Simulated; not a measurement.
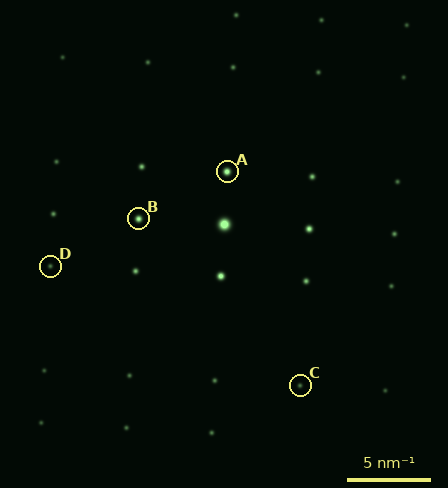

Kinematic zone-axis pattern, calculated for 200 keV electrons with B = 0.3 Å². The zone axis points towards the electron source and the pattern is seen from the source side.

The sample is Si, space group Fd-3m (No. 227), a = 5.495 Å. Structure: the end point of a relaxation with DFT, revPBE, plane waves (420 eV) with PAW, scalar-relativistic.

Spot A is indexed -1 1 1 and spot B 0 -2 2.

Q: Index the other marked spots.

A: C = −3A − B = 3 -1 -5 (d = 0.929 Å). D = −A + 2B = 1 -5 3 (d = 0.929 Å).

Q: Give [uvw].

A: The cross product of A and B is parallel to [211]; every spot obeys hu + kv + lw = 0.

Q: What are the spacings of A and B and the angle between them?

A: d(A) = 3.173 Å, d(B) = 1.943 Å, and the angle is 90.0°.

Timing: a run of the revPBE relaxation behind this (2 atoms in its input) needed 1.7 s of wall time on 4 threads (processor not recorded). The program was a development build.
